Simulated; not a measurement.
Band-structure calculation of WO₃ (part 2 of 2)

The same run, continued: WO₃ (P4/mmm, 4 atoms in the cell); DFT, HSE06, plane waves, PAW, no spin polarisation; cutoff 420 eV, 4×4×4 k-mesh, fixed occupations. The structure derives from a Materials Project entry. The geometry comes from this level: r2SCAN (a point of a series of strains). It belongs to a series of runs on one base structure; here: epitaxial_xy strain -3.5%.

Geometry of the input (Å; fractional positions):
```
3.6655  0.0000  0.0000
0.0000  3.6655  0.0000
0.0000  0.0000  3.8175
W  0.0000  0.0000  0.0000
O  0.0000  0.0000  0.5000
O  0.0000  0.5000  0.0000
O  0.5000  0.0000  0.0000
```

Output, continued:
```
--- Per-component energies (eV) ---
  E_band       = -391.476663
  E_kinetic    = 980.521294
  E_local      = -2653.544657  (includes V_loc(G=0)·N_el)
  E_nonlocal   = 138.363247
  E_hartree    = 980.237962
  E_xc         = -388.812714
  E_vxc        = -412.582234  (∫ρ·V_xc dr)
  E_exx        = -98.814407  (= α·E_x^exact, valence–valence)
  E_paw        = -9035.966858  (= ΣΔE_a)
  E_vpaw       = -207.088209  (= ΣTr[D̂ρ^β])
  E_aug_tail   = 0.007515  (compensation charges beyond the density's cutoff)
  E_ewald      = -2006.734328
  E_core_change = -3.002818  (= ΣΔE_core)
  E_smearing   = -0.000000  (= −TS)
  E_closure    = 0.000001  (closes the sum)
  Σ components = -12087.745762   (vs F -12087.745762, Δ=0.00e0)
--- Forces (eV/Å), atoms counted from 1 ---
  atom   1  W     -0.00000000     0.00000000     0.00000000
  atom   2  O      0.00000000     0.00000000     0.00000000
  atom   3  O     -0.00000000    -0.00000000     0.00000000
  atom   4  O      0.00000000    -0.00000000    -0.00000000
  max |Σ_I F_I| component: 1.70e-29 eV/Å
--- Stress (GPa, compression-positive) ---
       27.467363       0.000000       0.000000
        0.000000      27.467363       0.000000
        0.000000       0.000000      -3.086006
  P = ⅓ Tr σ = 17.2829 GPa (172.829 kbar)
--- Band table (eV; the first three rows and the last of 18) ---
  k-point 0: bands = ["-72.1760", "-35.1179", "-35.1179", "-34.9307", "-14.7083", "-14.0406", "-13.2489", "2.3765", "2.6271", "2.6271", "4.4002", "4.5950", "4.5950", "4.9062", "5.0271", "5.0271", "7.7779", "7.8265", "7.8265", "13.3259", "14.2520"]
  k-point 1: bands = ["-72.1758", "-35.1140", "-35.1140", "-34.9727", "-14.6240", "-14.0305", "-12.6026", "0.6994", "2.6083", "2.6083", "3.4374", "3.6341", "3.6341", "4.2495", "4.6508", "4.6508", "7.8042", "9.9313", "9.9313", "14.2574", "15.5103"]
  k-point 2: bands = ["-72.1756", "-35.1104", "-35.1104", "-35.0147", "-14.5687", "-14.0204", "-11.7610", "-1.3764", "2.4898", "2.4898", "2.9608", "2.9773", "2.9773", "4.1033", "4.6538", "4.6538", "7.8306", "11.5934", "11.5934", "14.2627", "17.3852"]
  k-point 17: bands = ["-72.1738", "-35.2443", "-35.2443", "-34.9910", "-12.0216", "-12.0216", "-11.6517", "-2.6874", "-2.1396", "-1.0847", "-0.7701", "-0.1758", "-0.1758", "5.8647", "6.0671", "6.0671", "13.6923", "13.6923", "14.0524", "16.4909", "21.2259"]
```

File bands.tsv:
```
# k_distance	band_0	band_1	band_2	band_3	band_4	band_5	band_6	band_7	band_8	band_9	band_10	band_11	band_12	band_13	band_14	band_15	band_16	band_17	band_18	band_19	band_20
# fermi_ev = 6.067127
# lock_threshold_ev = 1e-6
# [0, 0, 0] at k_distance = 0.000000
# [0, 0.5, 0] at k_distance = 0.857082
# [0.5, 0.5, 0] at k_distance = 1.714163
# [0.5, 0.5, 0.5] at k_distance = 2.537108
# levels_relative_to = fermi_ev
# free_energy_ev = -12087.745762
# largest_residual_norms_ev = 6.928e-4 1.306e-4 1.933e-4 1.802e-4 4.691e-4 3.963e-4 3.667e-4 3.156e-3 1.649e-3 9.837e-4 1.268e-3 1.190e-3 1.248e-3 7.374e-4 6.642e-4 7.425e-4 1.685e-3 1.646e-3 1.686e-3 1.822e-3 1.882e-3
0.000000	-78.243081	-41.184997	-41.184997	-40.997863	-20.775456	-20.107728	-19.316014	-3.690650	-3.439992	-3.439992	-1.666968	-1.472137	-1.472137	-1.160946	-1.040013	-1.040013	1.710801	1.759377	1.759377	7.258796	8.184920
0.857082	-78.242275	-41.330157	-41.173194	-40.985983	-20.419856	-19.318061	-18.174496	-8.470616	-4.519937	-4.490070	-3.074842	-2.950657	-2.804781	-1.697783	-1.280481	-1.005597	1.841999	6.112226	6.194212	7.492094	11.298016
1.714163	-78.241401	-41.318575	-41.318575	-40.973758	-19.351748	-18.122216	-18.122216	-8.764689	-8.080987	-6.921981	-4.445617	-4.445617	-2.261630	-1.945826	-1.945826	-0.212733	6.230992	6.230992	7.954269	8.835501	12.367090
2.537108	-78.240911	-41.311381	-41.311381	-41.058146	-18.088763	-18.088763	-17.718823	-8.754551	-8.206763	-7.151788	-6.837272	-6.242972	-6.242972	-0.202421	0.000000	0.000000	7.625207	7.625207	7.985281	10.423805	15.158733
```

File rho_z.tsv:
```
# z_ang	rho[e/angstrom^3]
# format = dft-planar-average/11
# lattice	3.665453369	0.000000000	0.000000000
# lattice	0.000000000	3.665453369	0.000000000
# lattice	0.000000000	0.000000000	3.817501968
# sites	4
# site	74	0.000000000	0.000000000	0.000000000
# site	8	0.000000000	0.000000000	1.908750984
# site	8	0.000000000	1.832726685	0.000000000
# site	8	1.832726685	0.000000000	0.000000000
0.000000	1.763132e0
0.141389	1.670515e0
0.282778	1.406165e0
0.424167	1.035080e0
0.565556	6.733444e-1
0.706945	4.078095e-1
0.848334	2.517858e-1
0.989723	1.812455e-1
1.131112	1.668390e-1
1.272501	1.913296e-1
1.413890	2.541580e-1
1.555279	3.489592e-1
1.696668	4.463373e-1
1.838057	5.075226e-1
1.979445	5.075226e-1
2.120834	4.463373e-1
2.262223	3.489592e-1
2.403612	2.541580e-1
2.545001	1.913296e-1
2.686390	1.668390e-1
2.827779	1.812455e-1
2.969168	2.517858e-1
3.110557	4.078095e-1
3.251946	6.733444e-1
3.393335	1.035080e0
3.534724	1.406165e0
3.676113	1.670515e0
```

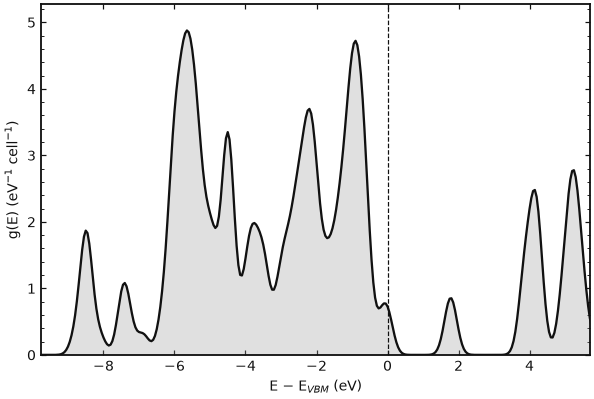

Figure 1. Density of states (the curve is built from the levels of the k mesh with Gaussians 0.4 eV wide, which also blur the band edges), with energies from the valence-band top. There is a gap of 1.71 eV on the k-point mesh. Small ripples come from the finite k-point mesh.

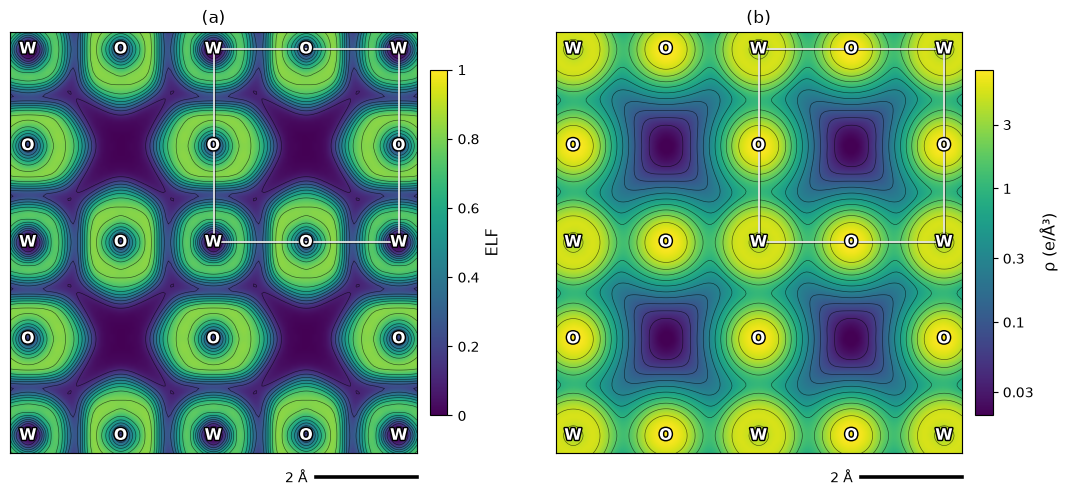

Figure 2. (a) ELF; (b) valence charge density (pseudo) on the (100) plane of the conventional cell. Atoms in the plane: W and O. W–O (1.83 Å): ρ at the midpoint is about 1.3 e/Å³; the ELF peaks at about 0.85 in the valence shell of O, 0.5 Å from its nucleus, and drops to about 0.25 between the two atoms. W–O (1.91 Å): ρ is about 1.1 e/Å³ halfway; the ELF peaks at about 0.80 in the valence shell of O, 0.6 Å from its nucleus, and drops to about 0.25 between the two atoms. Away from the nuclei the density in this plane falls to 0.02 e/Å³ at its lowest. The strong features right at W lie inside the PAW spheres (semicore, d or f shells) and say nothing about bonding. The fields are those of the smooth PAW valence density.

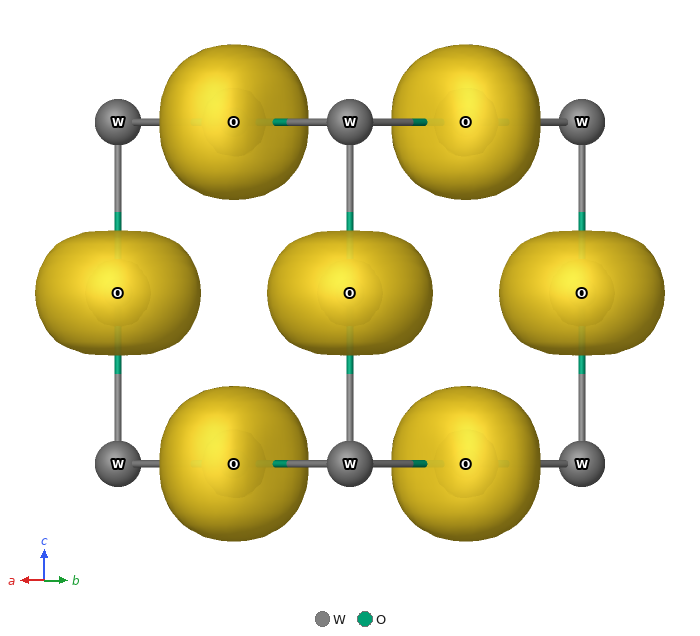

Figure 3. Isosurface of the ELF at 0.7 (yellow), seen along [110]. Core shells and regions of very low density are left out. Sticks mark near contacts. The outline is the cell set on symmetry axes. Along the contacts the grid gives the following. W–O (1.83 Å): the ELF peaks at about 0.85 in the valence shell of O, 0.5 Å from its nucleus, and drops to about 0.25 between the two atoms. W–O (1.91 Å): the ELF peaks at about 0.80 in the valence shell of O, 0.6 Å from its nucleus, and drops to about 0.25 between the two atoms.

Cost: a run of the HSE06 single point behind this (4 atoms in its input) needed 17 s of wall time on 4 threads of Intel Xeon Platinum 8259CL (Skylake/Cascade Lake), with a peak memory of 0.92 GiB. The command was `dft run input.yaml --threads 4 --pin off --max-ram 4608MiB --backend cpu --events-out ev --progress --plain --runs-dir out`. The host was shared, and the program was a development build.
